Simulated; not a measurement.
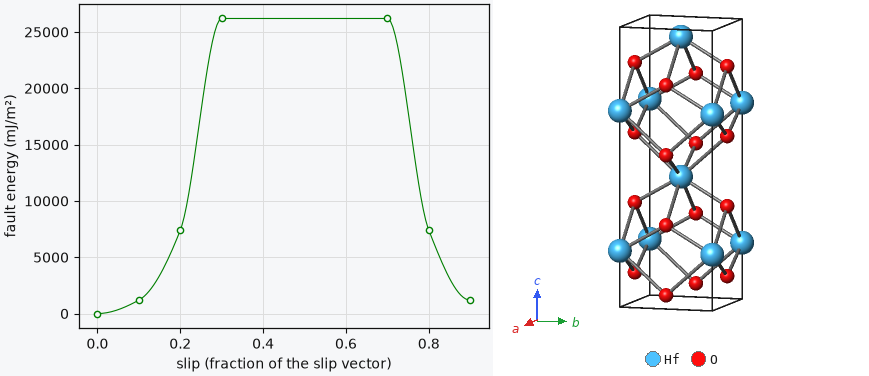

The plot gives the computed fault energy against slip for HfO₂, space group P4_2/nmc (No. 137). The cell is drawn beside the plot.

Starting cell:
```
CELL_PARAMETERS angstrom
-3.57682 0.00000 0.00000
0.00000 -3.57682 0.00000
0.00000 0.00000 10.40535
ATOMIC_POSITIONS crystal
Hf 0.50000 0.50000 0.95095
Hf 0.50000 0.50000 0.45095
Hf 0.00000 0.00000 0.70095
Hf 0.00000 0.00000 0.20095
O 0.00000 0.50000 0.04903
O 0.00000 0.50000 0.54903
O 0.50000 0.00000 0.10287
O 0.50000 0.00000 0.60287
O 0.50000 0.00000 0.85287
O 0.50000 0.00000 0.35287
O 0.00000 0.50000 0.79903
O 0.00000 0.50000 0.29903
```

Method: rigid slide of a crystal across a plane by tilting cell vector c, one fault a cell, unrelaxed, by plane-wave density functional theory with PAW datasets, free energies less that of the undisturbed cell; scalar-relativistic. Level: r2SCAN, no spin polarisation.

- wave cutoff: 500 eV
- k mesh: 6×6×3
- occupations: Gaussian
- smearing width: 0.05 eV
- k shift: (0, 0, 0) (mesh steps)
- start: relaxed
- height of the cut: 0 (fraction of cell vector c)
- slip vector: (1, 0) (multiples of cell vectors a and b)

The points at slip 0.7, 0.8 and 0.9 follow from computed ones by symmetry.

From this curve and the settings, what does the calculation give for the shear traction and gap on the k mesh at the same points?

The shear traction goes from 0 GPa at slip 0.0 to −79 GPa at 0.9, not monotonically, with a high of 768 GPa at 0.3 and a low of −768 GPa at 0.7. The gap on the k mesh stays open and runs from 5.265 eV at slip 0.0 to 5.149 eV at 0.9, with its least value, 3.205 eV, at 0.3.

```
slip (fraction of the slip vector)  shear traction (GPa)  gap on the k mesh (eV)
                               0.0                     0                   5.265
                               0.1                    79                   5.149
                               0.2                   305                   4.377
                               0.3                   768                   3.205
                               0.7                  -768                   3.205
                               0.8                  -305                   4.377
                               0.9                   -79                   5.149
```

Keep in mind: atoms far too close at some points of the scan; odd k mesh can miss points on the zone edge.

Time and hardware: 4 of the runs behind this (r2SCAN single point; inputs of 12 atoms) took 16 to 65 s of wall time each, on 2 threads of virtual AMD Turin (Zen 5). Launch command: `dft run input.yaml --threads 2 --pin off --max-ram 5120MiB --backend cpu --events-out ev --progress --plain --runs-dir out`. The hosts were shared, so the times are rough. The program was a development build.
